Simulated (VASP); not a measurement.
System: SiNi, space group Pmmn (No. 59).

Structure:
```cif
data_structure
_symmetry_space_group_name_H-M 'P 1'
_symmetry_Int_Tables_number 1
_cell_length_a 2.9428
_cell_length_b 3.2803
_cell_length_c 4.6774
_cell_angle_alpha 90.000
_cell_angle_beta 90.000
_cell_angle_gamma 90.000
_cell_volume 45.15
loop_
_atom_site_label
_atom_site_type_symbol
_atom_site_fract_x
_atom_site_fract_y
_atom_site_fract_z
_atom_site_occupancy
Ni1 Ni 0.50000 0.50000 0.34250 1
Ni2 Ni 0.00000 0.00000 0.65750 1
Si1 Si 0.50000 0.50000 0.84314 1
Si2 Si 0.00000 0.00000 0.15686 1
```

Method: plane-wave DFT, collinear spins; energies at scaled volumes of the given cell, shape and fractions fixed, counted from the fit's minimum, third-order Birch-Murnaghan fit (VASP 6.6.1). Level: PBE, collinear spin.

| setting | value |
| --- | --- |
| k mesh | 9×8×6 |
| occupations | Fermi–Dirac |
| smearing width | 0.05 eV |
| potentials | VASP PAW PBE potentials, recommended |
| wave cutoff | 520 eV |

Describe the result: the energy and pressure against volume. The volume takes the values 10.61, 10.84, 11.06, 11.29, 11.51, 11.74, 11.97 Å³/atom.

A third-order Birch–Murnaghan fit gives V0 = 11.68 Å³/atom, B0 = 182 GPa and B′ = 4.6. The energy is 66.76 meV/atom at volume 10.61 Å³/atom and 3.69 meV/atom at 11.97 Å³/atom; the lowest computed point is at volume 11.74 Å³/atom (0.16 meV/atom). The pressure falls from 21.82 GPa at volume 10.61 Å³/atom to −4.10 GPa at 11.97 Å³/atom, and changes sign near 11.69 Å³/atom.

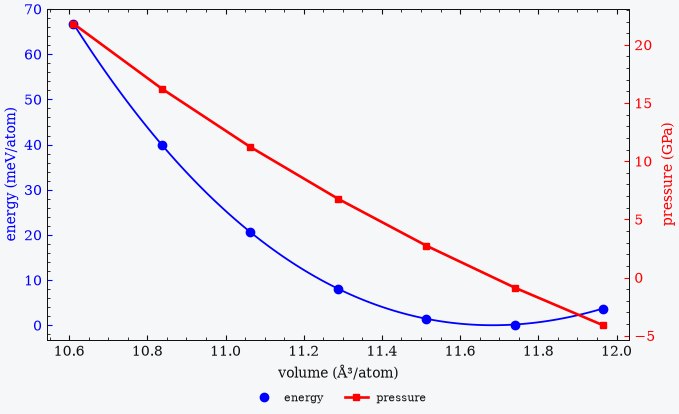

Note: the atomic fractions, and in a volume scan the shape, are frozen while scaling, which makes layered, chain and framework solids too stiff.

Wall times with 4 atoms in the input: PBE single point, 2.4 min; PBE equation of state (7 runs), 2.2 to 19 min each. They ran on one MPI rank of Intel Xeon Platinum 8488C (Sapphire Rapids). Launch command: `mpirun -np 1 vasp_std > vasp.out`. Each time covers all that its run computed. The hosts were shared with other jobs, which can slow a run.
